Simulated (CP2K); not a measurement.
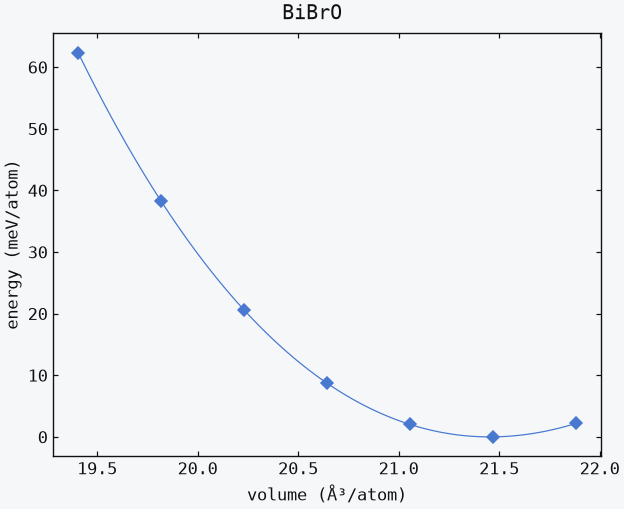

Plotted: energy against volume for BiBrO, space group P4/nmm (No. 129).

The given structure:
```
Bi Br O
1.0
     3.91600    0.00000    0.00000
     0.00000    3.91600    0.00000
     0.00000    0.00000    8.07700
Bi Br O
2 2 2
Direct
  0.50000 0.00000 0.84600
  0.00000 0.50000 0.15400
  0.50000 0.00000 0.34700
  0.00000 0.50000 0.65300
  0.50000 0.50000 0.00000
  0.00000 0.00000 0.00000
```

How it was computed, with CP2K 2026.2: DFT in Gaussian orbitals with a plane-wave density, no spin polarisation; energies at scaled volumes of the given cell, shape and fractions fixed, counted from the fit's minimum, third-order Birch-Murnaghan fit. Level: PBEsol.

k mesh 7×7×4; occupations Fermi–Dirac; smearing width 0.05 eV; potentials GTH PBE with UZH TZVP basis; density cutoff 8163 eV; program settings ngrids 4, basis sets Bi TZVP-MOLOPT-PBE-GTH-q5, basis sets Br TZVP-MOLOPT-PBE-GTH-q7, basis sets O TZVP-MOLOPT-PBE-GTH-q6, cutoff ry 600 Ry.

From this curve and the settings, what does the calculation give for the pressure at the same points?

The pressure falls from 10.68 GPa at volume 19.40 Å³/atom to −1.60 GPa at 21.88 Å³/atom, and changes sign near 21.45 Å³/atom.

```tsv
volume (Å³/atom)	pressure (GPa)
19.40	10.68
19.82	8.05
20.23	5.69
20.64	3.57
21.06	1.66
21.47	-0.06
21.88	-1.60
```

Keep in mind: spin-orbit coupling left out, heavy elements; the atomic fractions, and in a volume scan the shape, are frozen while scaling, which makes layered, chain and framework solids too stiff.

Time and hardware: the PBEsol equation of state behind this (6 atoms in its input) took 2.1 min of wall time on 4 threads of Arm Neoverse V2. The host was shared with other jobs.
